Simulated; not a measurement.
System: Zn₂SeS, space group P-4m2 (No. 115).

Structure:
```
Se Zn S
1.0
     3.90929    0.00000    0.00000
     0.00000    3.90929    0.00000
     0.00000    0.00000    5.52212
Se Zn S
1 2 1
Direct
  0.00000 0.00000 0.50000
  0.00000 0.50000 0.23694
  0.50000 0.00000 0.76306
  0.50000 0.50000 0.00000
```

Computed with an electronic-structure code: plane-wave DFT, no spin polarisation; energies at scaled volumes of the given cell, shape and fractions fixed, counted from the fit's minimum, third-order Birch-Murnaghan fit. Level: PBE.

- k mesh: 7×7×5
- occupations: Fermi–Dirac
- smearing width: 0.05 eV
- potentials: built-in PAW
- wave cutoff: 420 eV
- density cutoff: 1680 eV

What does the calculation give for the energy and pressure against volume? The volume takes the values 19.83, 20.25, 20.68, 21.10, 21.52, 21.94, 22.36 Å³/atom.

A third-order Birch–Murnaghan fit gives V0 = 21.81 Å³/atom, B0 = 62.7 GPa and B′ = 4.5. The energy is 41.68 meV/atom at volume 19.83 Å³/atom and 2.64 meV/atom at 22.36 Å³/atom; the lowest computed point is at volume 21.94 Å³/atom (0.16 meV/atom). The pressure falls from 7.37 GPa at volume 19.83 Å³/atom to −1.49 GPa at 22.36 Å³/atom, and changes sign near 21.81 Å³/atom.

```tsv
volume (Å³/atom)	energy (meV/atom)	pressure (GPa)
19.83	41.68	7.37
20.25	24.82	5.47
20.68	12.69	3.77
21.10	4.82	2.24
21.52	0.77	0.86
21.94	0.16	-0.38
22.36	2.64	-1.49
```

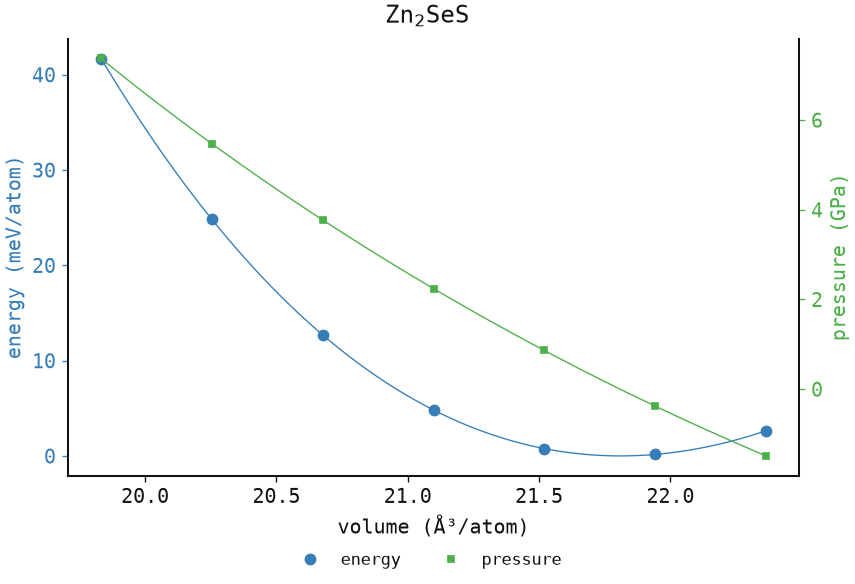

Limits of the calculation: the atomic fractions, and in a volume scan the shape, are frozen while scaling, which makes layered, chain and framework solids too stiff.

Time and hardware: the PBE equation of state behind this (4 atoms in its input) needed 28 s (wall time) on 2 threads of Arm Neoverse V2. The host was shared, so the time is rough. The program was a development build.
